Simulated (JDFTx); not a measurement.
## Energy of InTe along an even scaling of the cell

System: InTe (2 atoms in the cell).
Method: Kohn-Sham DFT of a periodic cell, PBEsol, PseudoDojo-SR-PBEsol-0.4.1-standard, no spin polarisation (JDFTx 1.7.0 (patched build)).

The 7 runs differ only in the geometry, by an even scaling of the cell at fixed fractional positions. The structure derives from an entry of the Crystallography Open Database.

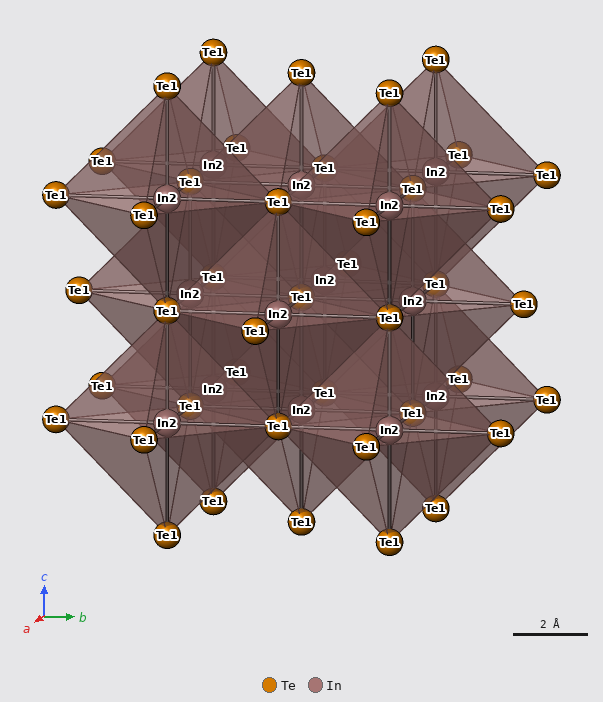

Figure 1. The structure of run 4 (polyhedral view of the cell 4 times as large as that of the calculation, set on its symmetry axes, seen slightly off an axis; polyhedra are completed across the faces of the cell; atoms are numbered from 1 in the order of the input). An atom can appear more than once, as a periodic image.

## Input of run 4
```
lattice \
    0.0000000000     5.8203564638     5.8203564638 \
    5.8203564638     0.0000000000     5.8203564638 \
    5.8203564638     5.8203564638     0.0000000000
coords-type Lattice
ion Te     0.5000000000     0.5000000000     0.5000000000 1
ion In     0.0000000000     0.0000000000     0.0000000000 1

ion-species pseudo/Te.upf
ion-species pseudo/In.upf
elec-cutoff 40 320
elec-ex-corr gga-PBEsol
kpoint-folding 8 8 8
elec-smearing Fermi 0.0018374661
elec-n-bands 21
electronic-SCF nIterations 100 energyDiffThreshold 1e-09
electronic-minimize nIterations 30 energyDiffThreshold 1e-7
forces-output-coords Cartesian

dump-name run.$VAR
dump End Ecomponents EigStats BandEigs Kpoints Forces Stress
```

Command:
```bash
jdftx -c 1 -i InTe.in -o InTe.out
```

Run 2 differs from it as follows:
```diff
-    0.0000000000     5.8203564638     5.8203564638 \
-    5.8203564638     0.0000000000     5.8203564638 \
-    5.8203564638     5.8203564638     0.0000000000
+    0.0000000000     5.7416933553     5.7416933553 \
+    5.7416933553     0.0000000000     5.7416933553 \
+    5.7416933553     5.7416933553     0.0000000000
```

## Results, with one run withheld

| run | volume per atom (Å³) | free energy per atom, from the lowest run given (meV) | pressure (GPa) |
| --- | --- | --- | --- |
| 1 | 27.465 | 20.68 | 3.76 |
| 2 | 28.049 | ? | ? |
| 3 | 28.634 | 2.67 | 1.25 |
| 4 | 29.218 | 0.00 | 0.21 |
| 5 | 29.802 | 0.90 | −0.72 |
| 6 | 30.387 | 4.98 | −1.54 |
| 7 | 30.971 | 11.90 | −2.27 |

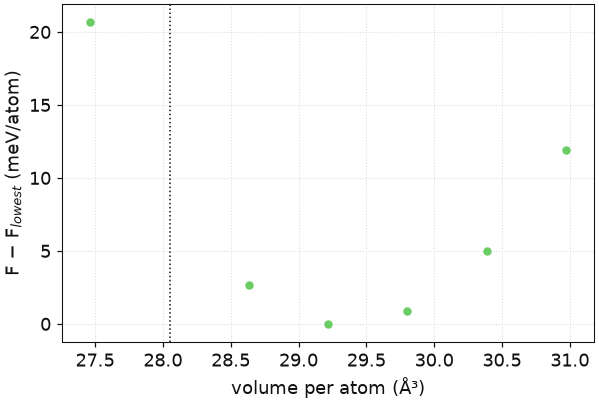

Figure 2. Free energy per atom of the runs given; the dotted line marks run 2.

Estimate the energy of run 2 from the others.

A cubic polynomial in V^(−2/3) (the Birch–Murnaghan form), fitted to the 6 runs given, misses them by at most 0.01 meV per atom. With x = V^(−2/3) − 0.10504 Å⁻², it reads F = −0.097695 − 89.364 x + 8.9511e+05 x² + 4.1998e+06 x³ (meV per atom). At run 2 it gives 9.41 meV per atom, and the run itself gives 9.39. The slope of the fit gives a pressure −dF/dV of 2.44 GPa there, and the run prints 2.42 GPa. The fit has its minimum at 29.353 Å³ per atom, where V d²F/dV² gives 48 GPa: the bulk modulus at this level, since symmetry fixes the shape and the positions.

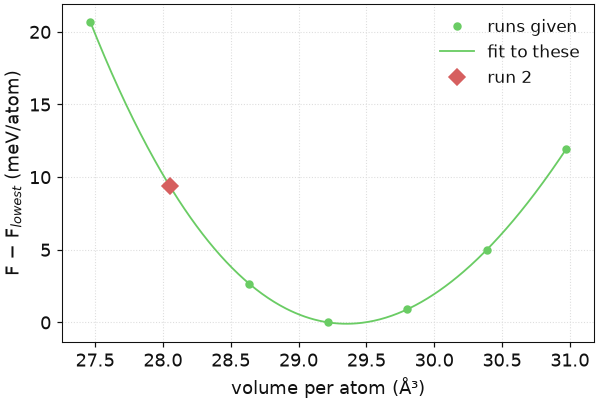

Figure 3. The fit and the withheld run.

## Some lines of the output (run 2)
```
[...]
unit cell volume = 378.573
     Etot =     -150.0240857322705779
        F =     -150.0244671749367456
	HOMO-LUMO gap: +0.005103
	Optical gap  : +0.074526 at state 11 ( [ +0.000000 +0.125000 -0.125000 ] spin 0 )
```

Run times: 7 timed runs behind this (PBEsol equation of state; inputs of 2 atoms) needed 62 to 67 s of wall time each (median 65 s), on one thread of AMD EPYC 9R45 (Zen 5). The hosts were shared, so the times are rough.
